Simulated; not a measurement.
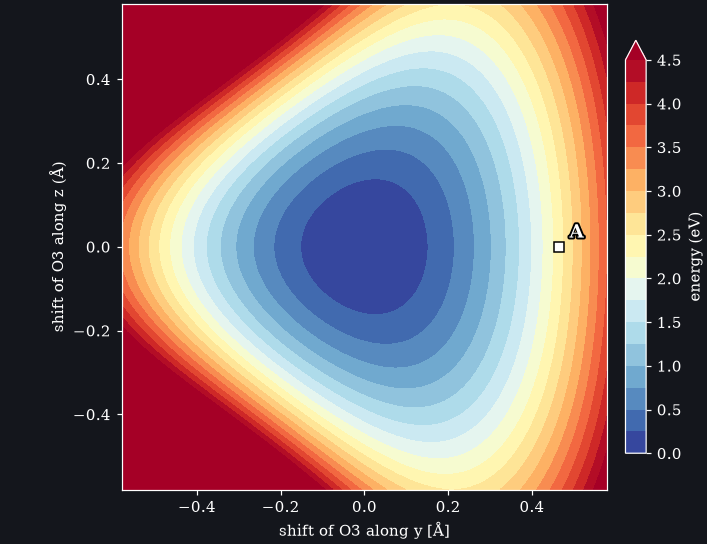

SiO₂ (P4_2/mnm, No. 136; 6 atoms in the cell). One atom moved over a plane, all else fixed (x along [1 0 0], y along [0 1 0], z along [0 0 1] of the conventional cell). The first coordinate is: shift of O3 along y; the second: shift of O3 along z. Nothing is relaxed (all other atoms fixed). The scan uses an 11 × 11 grid; 66 points were computed and 55 follow by symmetry. Points are written as (first, second). Energies are in eV per cell, from the lowest grid point. Computed with DFT PBEsol, scalar-relativistic, plane waves, PAW. Settings: cutoff 420 eV, k-mesh 6×6×8 in the order of the run's cell vectors, gaussian smearing 0.05 eV, no spin polarisation.

Drawn: filled contours, one colour for all values above the top of the scale, the point A. Between grid points the surface is interpolated.

Is A at rest? If not, where is it pushed?

A, at (0.464 Å, 0.000 Å), is not a stationary point. The computed force is 10 eV/Å in the plane, pointing left in the picture (components −10.5 and 0.0 eV/Å).

PAW datasets: the set soft_1.

Run time: the run behind this (6 atoms in its input) took 7.7 min on 2 threads of Arm Neoverse V2. Command: `dft run input.yaml --threads 2 --pin off --max-ram 4096MiB --backend cpu --events-out ev --progress --plain --runs-dir out`. The host was shared with other jobs. The program was a development build.
